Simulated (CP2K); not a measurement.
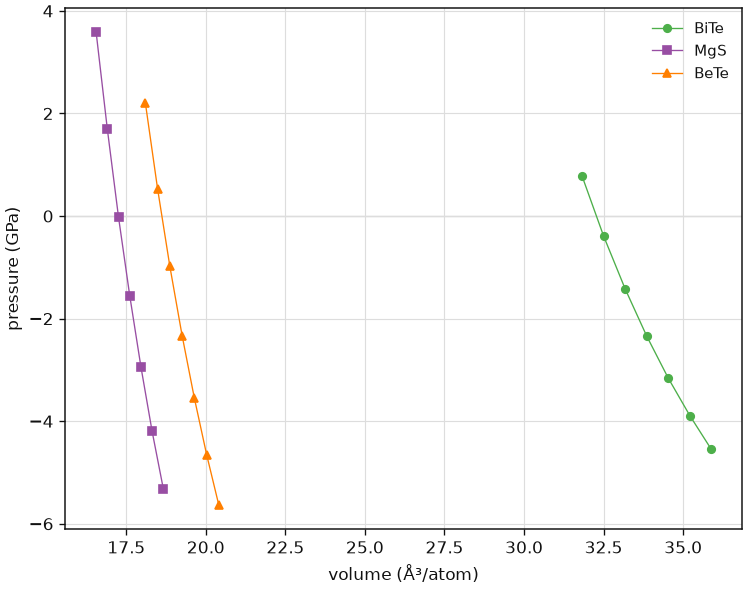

The figure shows the pressure against volume, with one curve for each compound, for BeTe, BiTe and MgS (all in space group Fm-3m (No. 225)).

Computed with CP2K 2026.2: DFT in Gaussian orbitals with a plane-wave density, no spin polarisation; energies at scaled volumes of the given cell, shape and fractions fixed, counted from the fit's minimum, third-order Birch-Murnaghan fit. Level: LDA.

occupations Fermi–Dirac; potentials GTH PADE with UZH TZVP basis.

Settings that differ: BiTe: density cutoff 6120 eV, k mesh 7×7×7, smearing width 0.0259 eV; MgS: density cutoff 19000 eV, k mesh 9×9×9, smearing width 0.1 eV; BeTe: density cutoff 11600 eV, k mesh 9×9×9, smearing width 0.0259 eV.

Give the values behind the plot as a table.

BiTe:
```json
{"volume (Å³/atom)": "31.82", "pressure (GPa)": "0.78"}
{"volume (Å³/atom)": "32.50", "pressure (GPa)": "-0.39"}
{"volume (Å³/atom)": "33.18", "pressure (GPa)": "-1.42"}
{"volume (Å³/atom)": "33.85", "pressure (GPa)": "-2.34"}
{"volume (Å³/atom)": "34.53", "pressure (GPa)": "-3.16"}
{"volume (Å³/atom)": "35.21", "pressure (GPa)": "-3.89"}
{"volume (Å³/atom)": "35.89", "pressure (GPa)": "-4.55"}
```

MgS:
```json
{"volume (Å³/atom)": "16.55", "pressure (GPa)": "3.59"}
{"volume (Å³/atom)": "16.91", "pressure (GPa)": "1.70"}
{"volume (Å³/atom)": "17.26", "pressure (GPa)": "-0.02"}
{"volume (Å³/atom)": "17.61", "pressure (GPa)": "-1.55"}
{"volume (Å³/atom)": "17.96", "pressure (GPa)": "-2.94"}
{"volume (Å³/atom)": "18.31", "pressure (GPa)": "-4.20"}
{"volume (Å³/atom)": "18.67", "pressure (GPa)": "-5.32"}
```

BeTe:
```json
{"volume (Å³/atom)": "18.10", "pressure (GPa)": "2.21"}
{"volume (Å³/atom)": "18.49", "pressure (GPa)": "0.53"}
{"volume (Å³/atom)": "18.87", "pressure (GPa)": "-0.98"}
{"volume (Å³/atom)": "19.26", "pressure (GPa)": "-2.33"}
{"volume (Å³/atom)": "19.64", "pressure (GPa)": "-3.55"}
{"volume (Å³/atom)": "20.03", "pressure (GPa)": "-4.65"}
{"volume (Å³/atom)": "20.41", "pressure (GPa)": "-5.64"}
```

Note: spin-orbit coupling left out, heavy elements (BiTe).

Time and hardware: 3 timed runs behind this (LDA equation of state; inputs of 2 atoms) took 83 s to 2.1 min of wall time each, on one thread of Arm Neoverse V2. The hosts were shared, so the times are rough.
